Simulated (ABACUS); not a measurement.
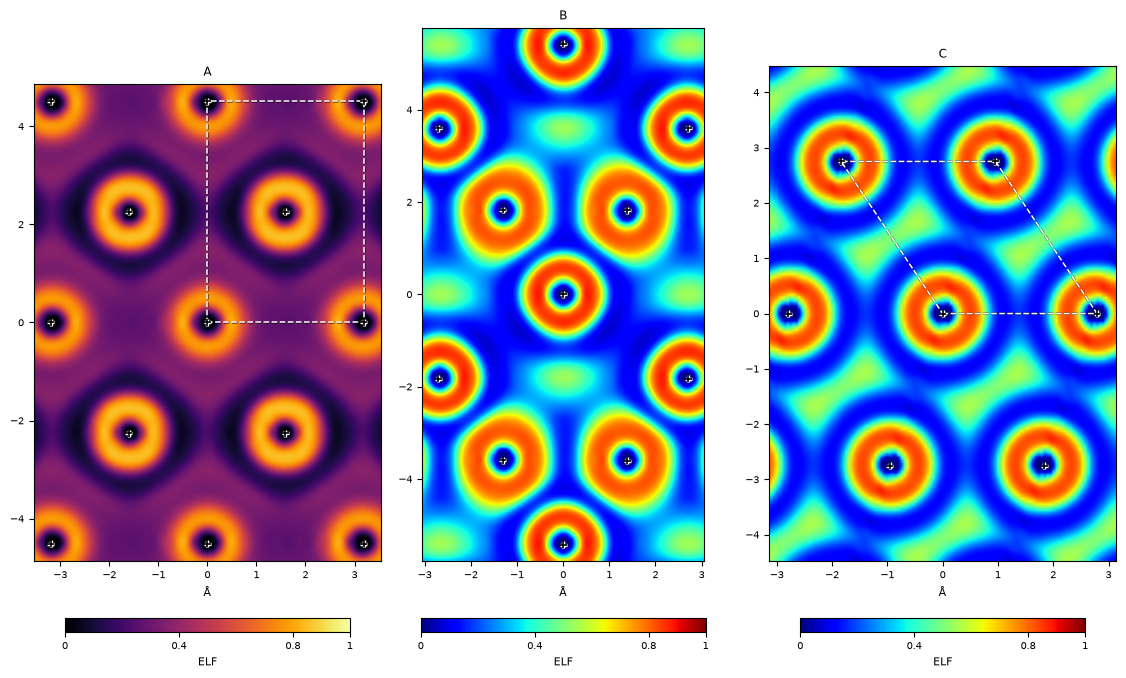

The electron localisation function of 3 systems, each on a plane through atoms (crosses mark nuclei in the plane).

Computed with ABACUS 3.10.1, Kohn-Sham DFT of a periodic cell, PBE, PseudoDojo NC SR 0.4.1 PBE standard.

System 1: TiPt, the (001) plane of the standardised cell. Space group Cm; changed on purpose from its base cell (atoms moved at random by about 0.05 A).

```yaml
crystal:
  lattice:
    - [0.00000, 3.19200, 0.00000]
    - [-3.19200, 0.00000, 3.19200]
    - [3.19200, 0.00000, 3.19200]
  atoms:
    - { symbol: Pt, position: [0.00000, 0.50000, 0.49665] }
    - { symbol: Pt, position: [0.00000, 0.00000, 0.99665] }
    - { symbol: Ti, position: [0.49770, 0.99931, 0.48685] }
    - { symbol: Ti, position: [0.49770, 0.49931, 0.98685] }
```

System 2: Ti, the (011̄) plane of the conventional cell. Space group P-1; changed on purpose from its base cell (cell strained at random at fixed volume); computed pressure about −2 GPa in this cell.

```yaml
crystal:
  lattice:
    - [1.61979, 1.60080, 1.61436]
    - [-1.60454, -1.64447, 1.64278]
    - [1.66514, -1.66141, -1.59911]
  atoms:
    - { symbol: Ti, position: [0.00000, 0.00000, 0.00000] }
```

System 3: HfN, the (110) plane of the conventional cell. Space group P1; a structure from a database of computed crystals, not necessarily the ambient phase; changed on purpose from its base cell (atoms moved at random by about 0.05 A); not relaxed (largest force 0.6 eV/Å); computed pressure about 6 GPa in this cell.

```
Hf N
1.0
     3.13391    0.00000    0.00000
    -1.56695   -2.71404    0.00000
     0.00000    0.00000   -5.41677
Hf N
2 2
Direct
  0.67950 0.34584 0.74951
  0.32579 0.66434 0.25008
  0.01117 0.00353 0.50823
  0.00237 0.99776 0.00666
```

Question: Which map belongs to which system?

Answer: Panel A is system 1, TiPt: the plane holds Pt and Ti. Ti–Pt (2.77 Å): the ELF is about 0.35 at the midpoint. Panel B is system 3, HfN: the plane holds Hf and N. Hf–N (2.22 Å): the ELF peaks at about 0.85 in the valence shell of N, 0.6 Å from its nucleus, and is about 0.20 at the midpoint: no localised pair shows between them. Panel C is system 2, Ti: the plane holds Ti. Ti–Ti (2.79 Å): the ELF is about 0.15 at the midpoint; no localised pair shows between them.

Cost: 3 timed runs behind this (PBE single point) took 9.4 s to 3.6 min of wall time each, on 4 MPI ranks of AMD EPYC 7B13 (Zen 3) or Intel Xeon Platinum 8488C (Sapphire Rapids). Launch command: `OMP_NUM_THREADS=1 mpirun -np 4 abacus > log`. The hosts were shared with other jobs.
